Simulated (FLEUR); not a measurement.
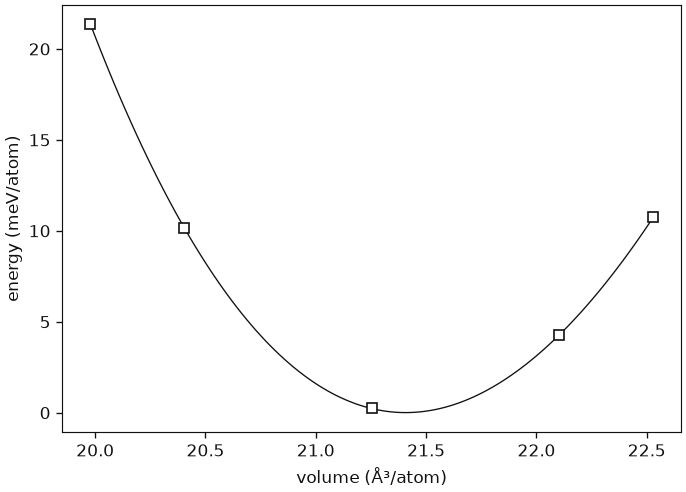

The picture above shows the energy against volume for BeTe, space group F-43m (No. 216).

The given structure:
```
CELL_PARAMETERS angstrom
0.00000 2.77000 2.77000
2.77000 0.00000 2.77000
2.77000 2.77000 0.00000
ATOMIC_POSITIONS crystal
Te 0.75000 0.75000 0.75000
Be 0.00000 0.00000 0.00000
```

Computed with FLEUR MaX-R8.1 (later development tree): all-electron LAPW DFT, no spin polarisation; energies at scaled volumes of the given cell, shape and fractions fixed, counted from the fit's minimum, third-order Birch-Murnaghan fit. Level: LDA.

```
         setting                          value
          k mesh                          8×8×8
     occupations                    Fermi–Dirac
  smearing width                        0.05 eV
      potentials                   all electron
program settings  basis FLAPW, kmax 4.21 1/bohr
```

This calculation gives: equilibrium volume 21.41 Å³/atom and bulk modulus 63.8 GPa.

Now the level changes from LDA to PBEsol. What happens?

The equilibrium volume rises from 21.41 to 22.00 Å³/atom (+2.8 %) and the bulk modulus falls from 63.8 to 60.1 GPa (−5.8 %).

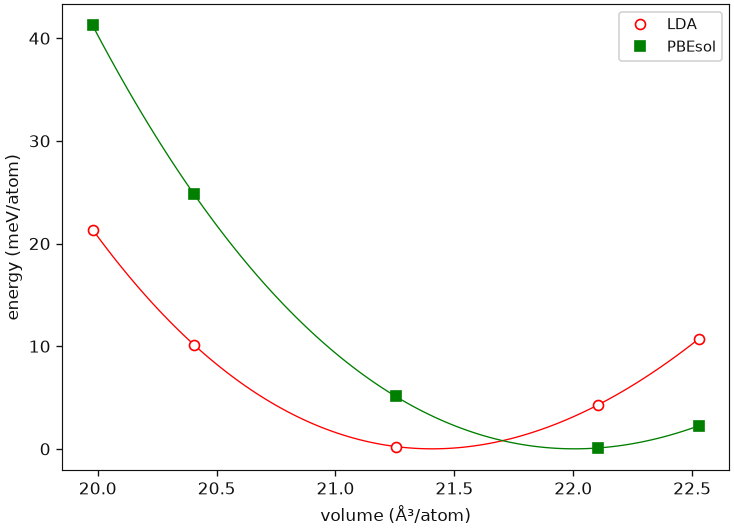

The two results together.

V0 and the bulk modulus come from third-order Birch–Murnaghan fits.
